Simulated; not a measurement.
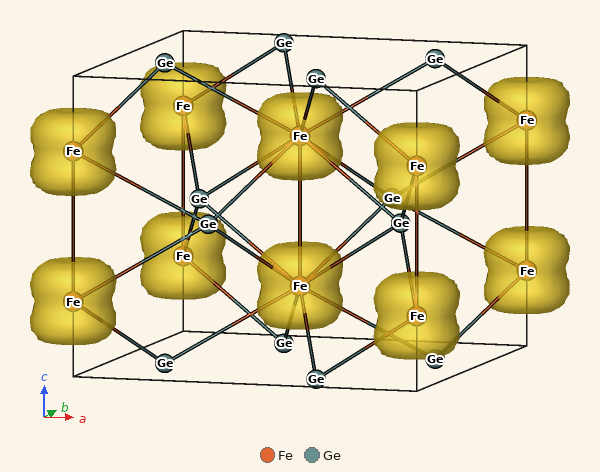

Figure. FeGe₂. Isosurface of the spin density (up minus down) at +0.15 e/Å³ (yellow), seen slightly off an axis. Sticks mark near contacts.

Space group I4/mcm; a cell that goes back to a database of computed crystals (as listed there, or changed since), not necessarily the ambient phase; spin-polarised.

Computed with an electronic-structure code, DFT PBEsol, scalar-relativistic, plane waves, PAW.

The density is the valence pseudo-density of a PAW calculation; it isn't the true density close to the nuclei.

Where is the spin, and how is it ordered?

The largest spin moments sit on Fe: +1.2 μB (×4) in one cell of 12 atoms: parallel main moments (a ferromagnetic arrangement) in this solution. The cell of the calculation (6 atoms) carries 2.1 μB of net spin moment.

Timing: a run of the PBEsol cell relaxation behind this (6 atoms in its input) took 7.1 min on one thread of Intel Xeon Platinum 8259CL (Skylake/Cascade Lake), with a peak memory of 0.98 GiB. The host was shared, and the program was a development build.
